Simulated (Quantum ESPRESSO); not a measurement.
## CoO: 7 runs along one coordinate

System: CoO (2 atoms in the cell).
Method: Kohn-Sham DFT of a periodic cell, LDA, GBRV 1.5 LDA, spin-polarised (Quantum ESPRESSO 7.5).

The 7 runs differ only in the geometry, by an even scaling of the cell at fixed fractional positions. The structure derives from an entry of the Crystallography Open Database.

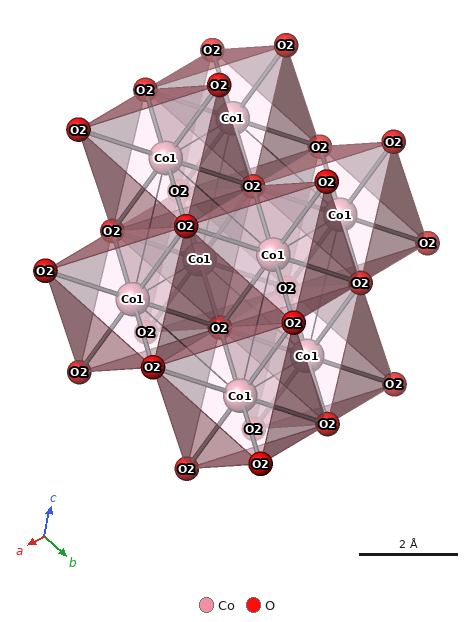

Figure 1. The structure of run 4 (polyhedral view of the cell of the calculation, seen slightly off an axis; polyhedra are completed across the faces of the cell; atoms are numbered from 1 in the order of the input). An atom can appear more than once, as a periodic image.

**Input of run 4**
```
&CONTROL
  calculation = 'scf'
  prefix = 'pwscf'
  outdir = './tmp'
  pseudo_dir = './pseudo'
  tprnfor = .true.
  tstress = .true.
  disk_io = 'nowf'
/
&SYSTEM
  ibrav = 0
  nat = 2
  ntyp = 2
  ecutwfc = 56
  ecutrho = 448
  nbnd = 21
  occupations = 'smearing'
  smearing = 'fd'
  degauss = 0.00367493
  nspin = 2
  starting_magnetization(1) = 0.1176
  starting_magnetization(2) = 0
/
&ELECTRONS
  conv_thr = 4d-10
  electron_maxstep = 120
  mixing_beta = 0.3
/
ATOMIC_SPECIES
Co    58.9332 co_lda_v1.2.uspp.F.UPF
O     15.9990 o_lda_v1.2.uspp.F.UPF
CELL_PARAMETERS angstrom
  -1.5080000000    1.5080000000    2.1072475377
   1.5080000000   -1.5080000000    2.1072475377
   1.5080000000    1.5080000000   -2.1072475377
ATOMIC_POSITIONS crystal
Co     0.0000000000    0.0000000000    0.0000000000
O      0.5000000000    0.5000000000    0.0000000000
K_POINTS automatic
12 12 12 0 0 0
```

Command:
```bash
OMP_NUM_THREADS=1 mpirun -n 2 pw.x -nk 2 -in pw.in > pw.out
```

Run 2 differs from it as follows:
```diff
-  -1.5080000000    1.5080000000    2.1072475377
-   1.5080000000   -1.5080000000    2.1072475377
-   1.5080000000    1.5080000000   -2.1072475377
+  -1.4876191232    1.4876191232    2.0787677284
+   1.4876191232   -1.4876191232    2.0787677284
+   1.4876191232    1.4876191232   -2.0787677284
```

**Results, with one run withheld**

| run | volume per atom (Å³) | free energy per atom, from the lowest run given (meV) | pressure (GPa) |
| --- | --- | --- | --- |
| 1 | 9.009 | 0.00 | −8.65 |
| 2 | 9.201 | ? | ? |
| 3 | 9.392 | 26.13 | −14.02 |
| 4 | 9.584 | 44.36 | −16.96 |
| 5 | 9.776 | 66.04 | −19.76 |
| 6 | 9.967 | 90.94 | −22.34 |
| 7 | 10.159 | 118.80 | −24.69 |

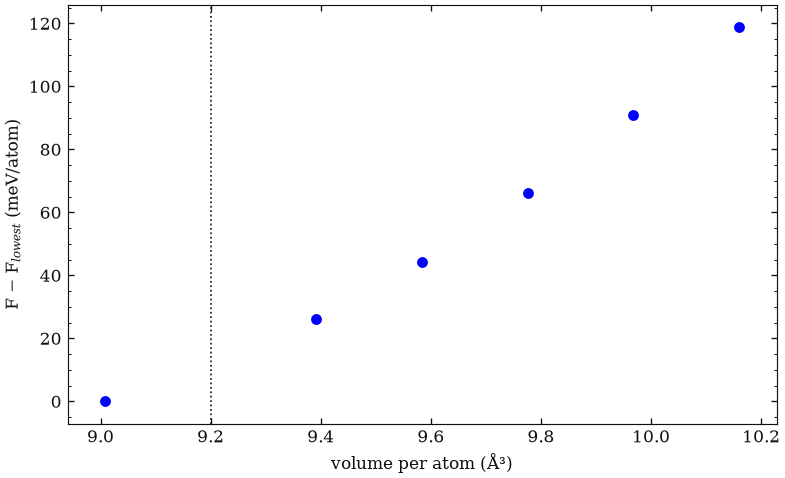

Figure 2. Free energy per atom of the runs given; the dotted line marks run 2.

Fit the runs given and predict run 2.

A cubic polynomial in V^(−2/3) (the Birch–Murnaghan form), fitted to the 6 runs given, misses them by at most 0.09 meV per atom. With x = V^(−2/3) − 0.22085 Å⁻², it reads F = 49.85 − 7127.5 x + 2.3321e+05 x² − 1.5509e+06 x³ (meV per atom). At run 2 it gives 11.30 meV per atom, and the run itself gives 11.43. The slope of the fit gives a pressure −dF/dV of −10.93 GPa there, and the run prints −11.10 GPa. The two needn't agree exactly: the fit is approximate, and the printed stress carries an error of its own. The fit has no minimum inside this range.

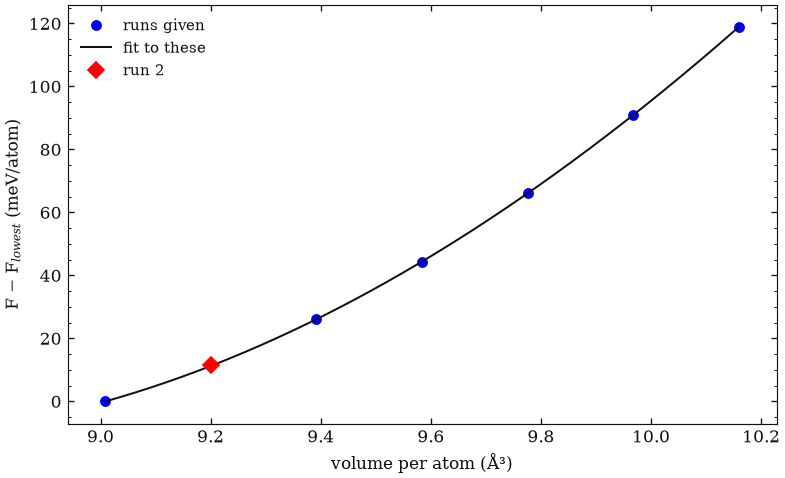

Figure 3. The fit and the withheld run.

**Some lines of the output (run 2)**
```
[...]
     total energy              =    -330.55259121 Ry
     total energy              =    -330.55245703 Ry
     total energy              =    -330.55276186 Ry
     total energy              =    -330.55282372 Ry
     total energy              =    -330.55284644 Ry
     total energy              =    -330.55286216 Ry
     total energy              =    -330.55286472 Ry
     total energy              =    -330.55286474 Ry
     total energy              =    -330.55286486 Ry
     the Fermi energy is    14.4826 ev
!    total energy              =    -330.55286488 Ry
     The total energy is F=E-TS. E is the sum of the following terms:
     Computing stress (Cartesian axis) and pressure
          total   stress  (Ry/bohr**3)                   (kbar)     P=     -111.02
```

Time and hardware: 7 timed runs behind this (LDA single point; inputs of 2 atoms) took 87 s to 2.2 min of wall time each (median 95 s), on 2 MPI ranks of Arm Neoverse V1. The hosts were shared, so the times are rough.
